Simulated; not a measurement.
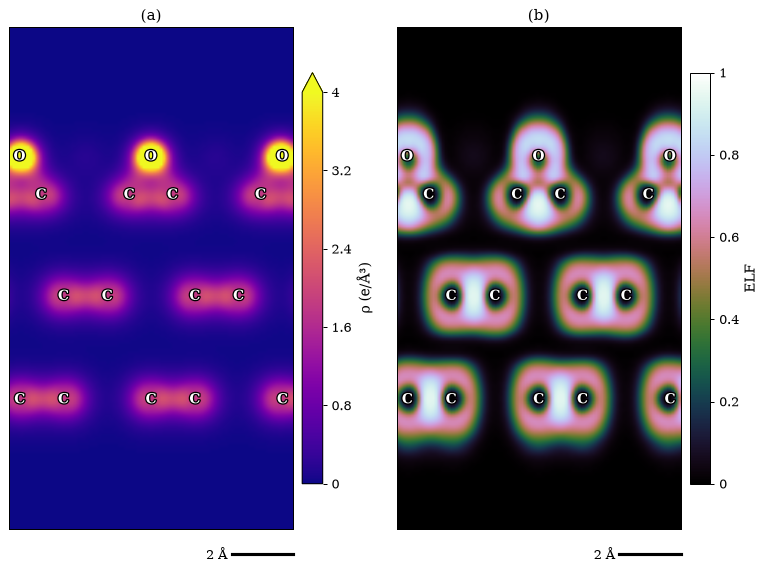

The picture shows: C6O (slab). (a) valence charge density (pseudo); (b) electron localisation function on the (11̄0) plane of the calculation cell, a cut from vacuum to vacuum.

The program warned that a starting moment wasn't kept; spin-polarised, but the moments vanished.

Method: DFT PBE+D3(BJ), scalar-relativistic, plane waves, PAW.

In a PAW calculation such maps are meaningful between the atoms, not at the nuclei.

```cif
data_structure
_symmetry_space_group_name_H-M 'P 1'
_symmetry_Int_Tables_number 1
_cell_length_a 2.4649
_cell_length_b 2.4649
_cell_length_c 25.7487
_cell_angle_alpha 90.000
_cell_angle_beta 90.000
_cell_angle_gamma 60.000
_cell_volume 135.49
loop_
_atom_site_label
_atom_site_type_symbol
_atom_site_fract_x
_atom_site_fract_y
_atom_site_fract_z
_atom_site_occupancy
C1 C 0.16562 0.16562 0.33011 1
C2 C 0.49896 0.49896 0.33014 1
C3 C 0.49853 0.49853 0.46063 1
C4 C 0.83185 0.83185 0.46067 1
C5 C 0.99902 0.99902 0.58853 1
C6 C 0.32835 0.32835 0.58851 1
O1 O 0.16367 0.16367 0.63686 1
```

### What does the map show?

- Atoms in the plane: C and O.
- C–C (1.41 Å): ρ is about 2 e/Å³ halfway; the ELF peaks at about 0.90 between the atoms.
- C–O (1.43 Å): ρ is about 2 e/Å³ halfway; the ELF peaks at about 0.75 between the atoms.
- The density dies away to nearly zero in the vacuum.
- The ELF also peaks beside O, away from the bonds: lone-pair regions.

### Metal or insulator at this level of theory?

It has no gap at the Fermi level at this level of theory.

Time and hardware: the PBE+D3(BJ) relaxation behind this (7 atoms in its input) took 15 min of wall time on one thread of Intel Xeon Platinum 8259CL (Skylake/Cascade Lake), with a peak memory of 0.57 GiB. Command: `dft run input.yaml --threads 1 --pin off --max-ram 2560MiB --backend cpu --events-out ev --progress --plain --runs-dir out`. The host was shared with other jobs. The program was a development build.
